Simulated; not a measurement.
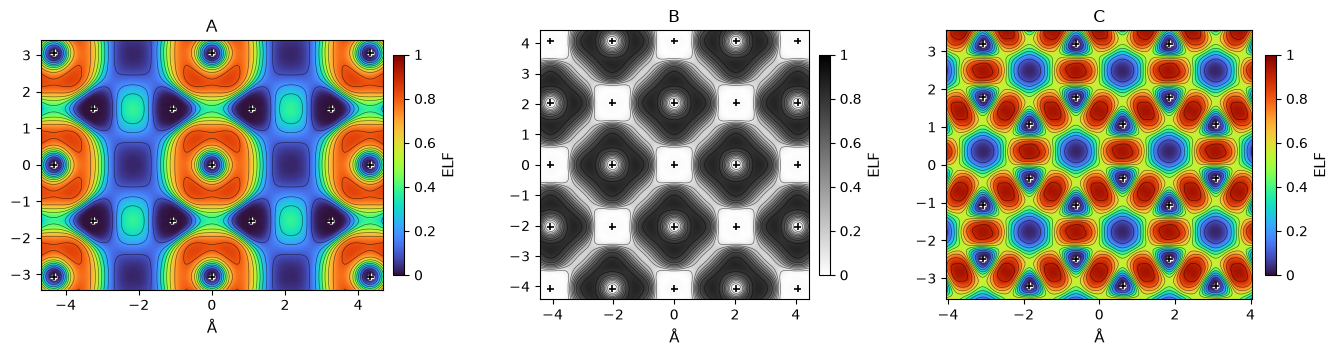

The ELF of 3 systems, each on a plane through atoms (crosses mark nuclei in the plane).

Method: Kohn-Sham DFT of a periodic cell, HSE06 form with a typed share of exact exchange, built-in PAW.

System 1: Be2C, the (110) plane of the conventional cell. Space group Fm-3m; computed pressure about −3 GPa in this cell.

```cif
data_structure
_symmetry_space_group_name_H-M 'P 1'
_symmetry_Int_Tables_number 1
_cell_length_a 4.3300
_cell_length_b 4.3300
_cell_length_c 4.3300
_cell_angle_alpha 90.000
_cell_angle_beta 90.000
_cell_angle_gamma 90.000
_cell_volume 81.18
loop_
_atom_site_label
_atom_site_type_symbol
_atom_site_fract_x
_atom_site_fract_y
_atom_site_fract_z
_atom_site_occupancy
C1 C 0.00000 0.00000 0.00000 1
C2 C 0.50000 0.50000 0.00000 1
C3 C 0.50000 0.00000 0.50000 1
C4 C 0.00000 0.50000 0.50000 1
Be1 Be 0.75000 0.25000 0.25000 1
Be2 Be 0.25000 0.75000 0.25000 1
Be3 Be 0.25000 0.25000 0.75000 1
Be4 Be 0.75000 0.75000 0.75000 1
Be5 Be 0.25000 0.25000 0.25000 1
Be6 Be 0.75000 0.75000 0.25000 1
Be7 Be 0.75000 0.25000 0.75000 1
Be8 Be 0.25000 0.75000 0.75000 1
```

System 2: C, the (001) plane of the conventional cell. Space group R-3m; a cell that goes back to a database of computed crystals (as listed there, or changed since), not necessarily the ambient phase; computed pressure about −7 GPa in this cell.

```
CELL_PARAMETERS angstrom
2.46638 0.00000 0.00000
-1.23319 2.13594 0.00000
0.00000 0.00000 24.84785
ATOMIC_POSITIONS crystal
C 0.00000 0.00000 0.08717
C 0.66667 0.33333 0.42051
C 0.33333 0.66667 0.75384
C 0.66667 0.33333 0.08718
C 0.33333 0.66667 0.42052
C 0.00000 0.00000 0.75385
C 0.00000 0.00000 0.24615
C 0.66667 0.33333 0.57948
C 0.33333 0.66667 0.91282
C 0.66667 0.33333 0.24616
C 0.33333 0.66667 0.57949
C 0.00000 0.00000 0.91283
```

System 3: AlN, the (100) plane of the conventional cell. Space group Fm-3m; a cell that goes back to a database of computed crystals (as listed there, or changed since), not necessarily the ambient phase; computed pressure about −12 GPa in this cell.

```yaml
crystal:
  lattice:
    - [4.06904, 0.00000, 0.00000]
    - [0.00000, 4.06904, 0.00000]
    - [0.00000, 0.00000, 4.06904]
  atoms:
    - { symbol: Al, position: [0.50000, 0.00000, 0.00000] }
    - { symbol: Al, position: [0.00000, 0.50000, 0.00000] }
    - { symbol: Al, position: [0.00000, 0.00000, 0.50000] }
    - { symbol: Al, position: [0.50000, 0.50000, 0.50000] }
    - { symbol: N, position: [0.00000, 0.00000, 0.00000] }
    - { symbol: N, position: [0.50000, 0.50000, 0.00000] }
    - { symbol: N, position: [0.50000, 0.00000, 0.50000] }
    - { symbol: N, position: [0.00000, 0.50000, 0.50000] }
```

Which map belongs to which system?

Panel A is system 1, Be2C: the plane holds C and Be. Be–C (1.87 Å): the ELF peaks at about 0.85 in the valence shell of C, 0.8 Å from its nucleus, and is about 0.85 at the midpoint. Panel B is system 3, AlN: the plane holds Al and N. Al–N (2.03 Å): the ELF peaks at about 0.85 in the valence shell of N, 0.8 Å from its nucleus, and is about 0.80 at the midpoint. Panel C is system 2, C: the plane holds C. C–C (1.42 Å): the ELF peaks at about 0.95 between the atoms, as expected for localised, covalent bonding.

Time and hardware: 3 timed runs behind this (inputs of 2 to 4 atoms) took 3.8 to 31 s of wall time each, on 2 threads of Arm Neoverse V1 or Arm Neoverse V2. Launch command: `dft run input.yaml --threads 2 --pin off --max-ram 5632MiB --backend cpu --events-out ev --progress --plain --runs-dir out`. The hosts were shared, and the program was a development build.
